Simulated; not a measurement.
Read the following structure.

```xyz
5
Lattice="3.8907 0.0000 0.0000 0.0000 3.8907 0.0000 0.0000 0.0000 3.8907" Properties=species:S:1:pos:R:3 pbc="T T T"
Sr    0.0000    0.0000    0.0000
Ti    1.9453    1.9453    1.9453
O     1.9453    0.0000    1.9453
O     1.9453    1.9453    0.0000
O     0.0000    1.9453    1.9453
```

### Describe what this structure looks like.

Its composition is SrTiO3. It is primitive cubic, space group Pm-3m (No. 221). It belongs to the family called cubic perovskite. The cell comprises 1 formula unit: 1 Sr, 1 Ti, 3 O. Each Sr atom is coordinated by twelve O in a cuboctahedral arrangement at 2.75 Å. The neighbours of Ti are six O in an octahedral arrangement at 1.95 Å. The neighbours of O are four Sr and two Ti in a distorted octahedral arrangement (2.75 Å to Sr, 1.95 Å to Ti). The bonds build a three-dimensional framework.

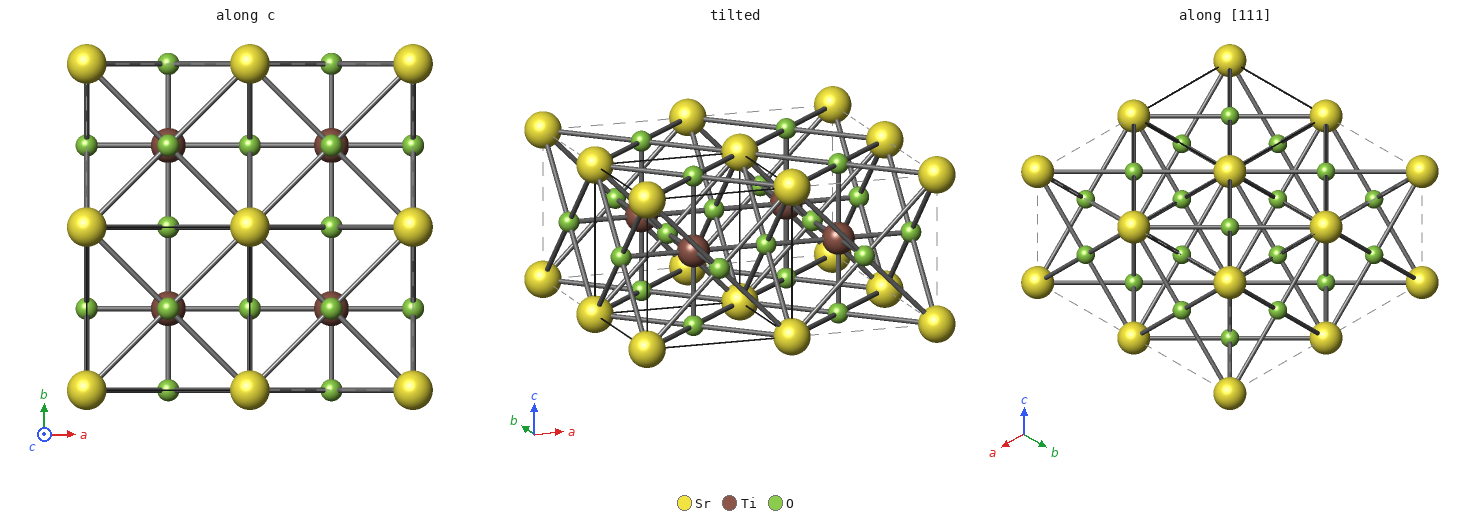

This ball-and-stick model is shown along the c axis, slightly off an axis and along [111]. A block of 2×2×1 cells is shown, with one conventional unit cell in solid outline. Colours: strontium yellow, titanium brown, oxygen green.

The starting point was a structure listed in the Materials Project. Earlier steps of the study may have refined or changed the cell and positions. An electronic-structure calculation with the program was run on it.

At this level of theory the cell isn't at rest (compressed, at 8 GPa), so its distances can differ from those at equilibrium, the more so the softer the solid.

Run time: a run of the calculation behind this (5 atoms in its input, 3 SCF iterations) took 8.8 s on one thread of Arm Neoverse V2, with a peak memory of 0.37 GiB. Launch command: `dft run input.yaml --threads 1 --pin off --max-ram 2560MiB --backend cpu --events-out ev --progress --plain --runs-dir out`. The host was shared with other jobs. The program was a development build.
